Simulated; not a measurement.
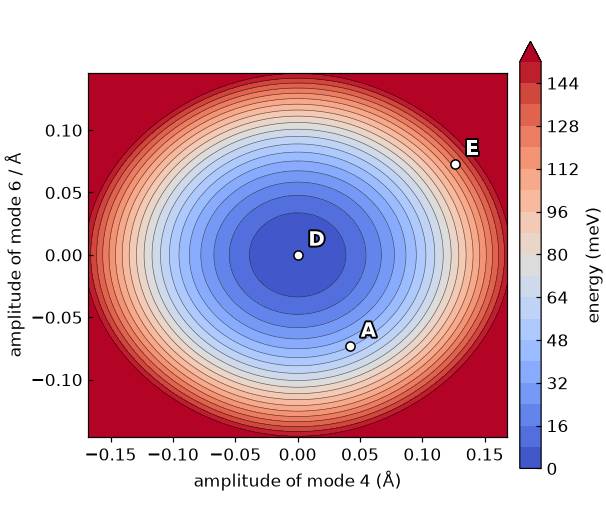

TiAl (P4/mmm, No. 123; 2 atoms in the cell). 
- The energy is mapped over two normal modes frozen in (zone-centre modes of the 2-atom cell of this scan).
- Coordinates scanned: (1) amplitude of mode 4 (262 cm⁻¹), largest displacement; (2) amplitude of mode 6 (301 cm⁻¹), largest displacement.
- Nothing is relaxed (the cell and all other modes fixed).
- The grid has 9 × 9 points; 25 points were computed and 56 follow by symmetry.
- Points are written as (first, second).
- Energies are in meV per cell, from the lowest grid point.
- Method: DFT PBE, scalar-relativistic, plane waves, PAW. Settings: cutoff 520 eV, k-mesh 16×16×12 in the order of the run's cell vectors, gaussian smearing 0.15 eV, no spin polarisation.

In the figure: filled contours, one colour for all values above the top of the scale, lettered points. Between grid points the surface is interpolated.

> Is D the lowest point of the computed grid?

Yes. D, at (0.000 Å, 0.000 Å), has the lowest energy of the grid.

> What kind of point is each of A, D, E: minimum, saddle, maximum or slope?

A: on a slope; D: minimum; E: on a slope. (In these two coordinates alone; a stationary point may lie a little off the grid point.)

PAW datasets: the set soft_1.

Timing: the run behind this (2 atoms in its input) took 7.7 min of wall time on one thread of Intel Xeon 6975P-C (Granite Rapids). Launch command: `dft run input.yaml --threads 1 --pin off --max-ram 2048MiB --backend cpu --events-out ev --progress --plain --runs-dir out`. The host was shared with other jobs. The program was a development build.
